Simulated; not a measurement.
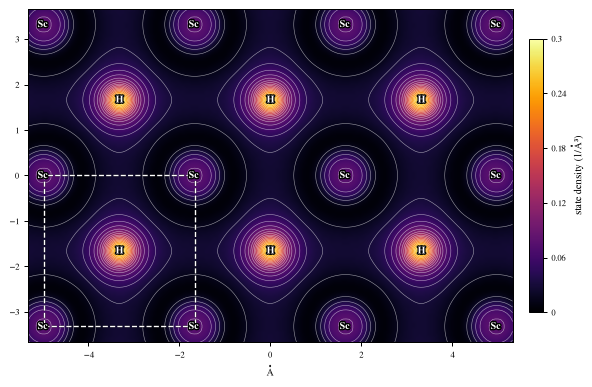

*ScH₃. Density of the Kohn–Sham states from −11.9 to −7.9 eV about the Fermi level (the lower third of the occupied valence band), scaled to one electron a cell: a map on the (001) plane of the conventional cell.*

Space group I4/mmm. The cell comes from a database of computed structures, not from a measurement.

Method: DFT r2SCAN, scalar-relativistic, plane waves, PAW.

Core electrons are frozen (PAW), so the fields are smoothed inside the atomic spheres.

Input file:

```
crystal:
  lattice:
    - [3.32155196, 0.0, 0.0]
    - [0.0, 3.32155196, 0.0]
    - [-1.66077598, -1.66077598, 2.44382376]
  atoms:
    - { symbol: Sc, position: [0.0, 0.0, 0.0] }
    - { symbol: H, position: [0.25, 0.75, 0.5] }
    - { symbol: H, position: [0.75, 0.25, 0.5] }
    - { symbol: H, position: [0.5, 0.5, 0.0] }
basis:
  ecutwfc: 500
  fft_grid_basis: typed
kpoints:
  mp_grid: { grid: [14, 14, 14] }
hamiltonian:
  xc: r2scan
  pseudopotentials: { kind: paw }
scf:
  occupations: { method: gaussian, width: 0.05 }
  n_extra_bands: 6
output:
  forces: true
  stress: false
  eigenvalues: true
  bader: false
  write_density: false
  volumetric_format: npy
  band_densities:
    - { e_range: [-0.25, 0.25] }
    - { e_range: [-1.2, 0.0] }
    - { e_range: [0.0, 1.2] }
    - { e_range: [-11.93, -7.94] }
    - { e_range: [-7.94, -3.97] }
  dos:
    e_range: [-30, 8]
    de: 0.02
    method: { smearing: { sigma: 0.03, scheme: gaussian } }
    projected: { site_lists: { H: [H], Sc: [Sc] } }
checkpoint:
  read: start.run
  write: ck
  compress: false
  write_wavefunctions: false
  write_every: 100000
```

Run with:

```sh
dft run input.yaml --threads 1 --pin off --max-ram 2560MiB --backend cpu --events-out ev --progress --plain --runs-dir out
```

The picture shows the conventional cell (a = 3.32 Å, b = 3.32 Å, c = 4.89 Å, α = 90.00°, β = 90.00°, γ = 90.00°).

> Describe these states.

Projected on a minimal set of atomic orbitals (Löwdin), they are H 1s (65 %) and Sc 4s (20 %). In space (atomic cells sized by Bader volumes) the density divides as H about 85 % and Sc about 15 %.

Cost of the run: 16 s on 1 thread of Arm Neoverse N1 (shared host), peak memory 0.42 GiB.
